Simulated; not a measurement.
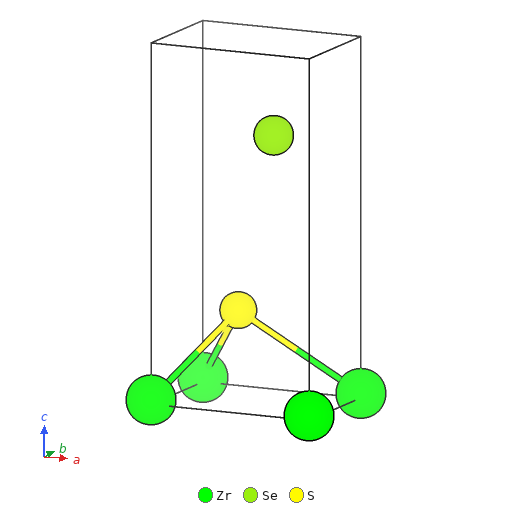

System: ZrSeS, space group P3m1 (No. 156). The picture shows the cell.

Structure:
```yaml
crystal:
  lattice:
    - [3.75002, 0.00000, 0.00000]
    - [-1.87501, 3.24762, 0.00000]
    - [0.00000, 0.00000, 6.23482]
  atoms:
    - { symbol: Zr, position: [0.00000, 0.00000, 0.01251] }
    - { symbol: Se, position: [0.66667, 0.33333, 0.75338] }
    - { symbol: S, position: [0.33333, 0.66667, 0.23411] }
```

Calculation: Born effective charges by linear response at the zone centre, in units of the proton charge, Cartesian axes of the given cell; plane-wave DFT, no spin polarisation. Level: PBEsol.

| setting | value |
| --- | --- |
| k mesh | 8×8×4 |
| occupations | fixed |
| potentials | built-in PAW |
| wave cutoff | 420 eV |
| density cutoff | 1680 eV |
| program settings | xc grid level 2, xc grid task field_response |

Describe the result: the mean Born effective charge of each atom. The cases: Zr; Se; S.

The largest in size is that of Zr, 5.37 e, and the charges add up to 0.00 e. Zr is the most anisotropic: its diagonal components run from 1.62 to 7.24 e.

```
atom  mean Born effective charge (e)  Born charge xx (e)  Born charge zz (e)
  Zr                            5.37               7.241               1.621
  Se                           -2.55              -3.478              -0.686
   S                           -2.82              -3.763              -0.936
```

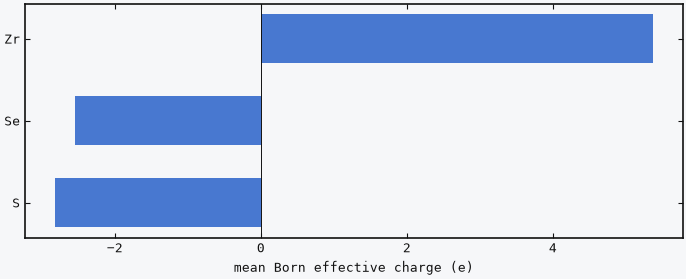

The run behind this (3 atoms in its input) took 2 min of wall time on 2 threads of AMD EPYC 7R13 (Zen 3), with a peak memory of 2 GiB. Command: `dft run input.yaml --threads 2 --pin off --max-ram 5632MiB --backend cpu --events-out ev --progress --plain --runs-dir out`. The host was shared, and the program was a development build.
